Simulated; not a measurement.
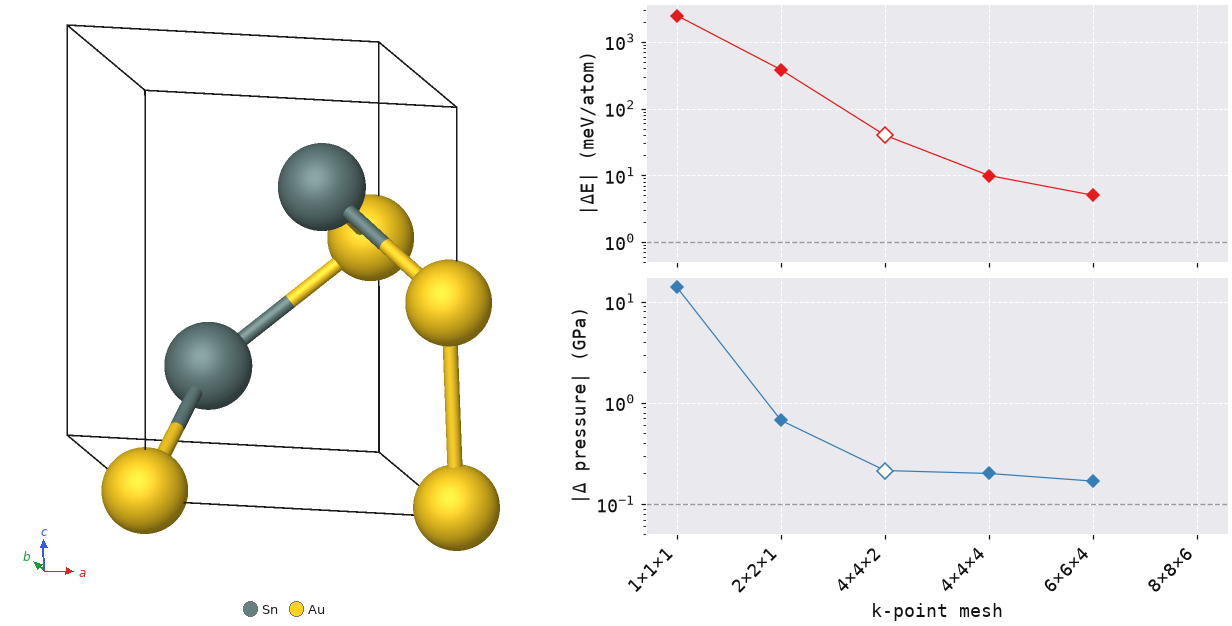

Beside the plot: the structure.

One cell, run at 6 values of the k-point mesh.
The run: SnAu (P1, 4 atoms in the cell), by DFT PBE, scalar-relativistic, plane waves, PAW; cutoff 420 eV, Gaussian smearing of 0.1 eV.
ΔE is the free energy less its value at the densest setting, 8×8×6.
Dashed lines or grey bands mark the tolerance: 1 meV/atom and 0.1 GPa.
On logarithmic panels, open markers lie below the reference value and filled ones above.
The atoms sit off their equilibrium sites.

### What is enough for the free energy to 1 meV/atom?

The free energy at the last setting but one, 6×6×4, is still more than 1 meV/atom from the densest setting's value, so the scan doesn't show it converged. It is off by 2500 meV/atom at 1×1×1, 40 meV/atom at 4×4×2 and 5 meV/atom at 6×6×4 (on both sides of it). The system is metallic at this level, and the Fermi surface makes the k-point sum converge slowly and unevenly.

### And the pressure, to 0.1 GPa?

The pressure at the last setting but one, 6×6×4, is still more than 0.1 GPa from the densest setting's value, so the scan doesn't show it converged. It is off by 14 GPa at 1×1×1, 0.21 GPa at 4×4×2 and 0.17 GPa at 6×6×4 (on both sides of it).

Run times: 6 timed runs behind this (PBE single point; inputs of 4 atoms) needed 0.77 to 47 s of wall time each (median 6.9 s), on one thread of Arm Neoverse V2. Launch command: `dft run input.yaml --threads 1 --pin off --max-ram 2560MiB --backend cpu --events-out ev --progress --plain --runs-dir out`. The hosts were shared, so the times are rough. The program was a development build.
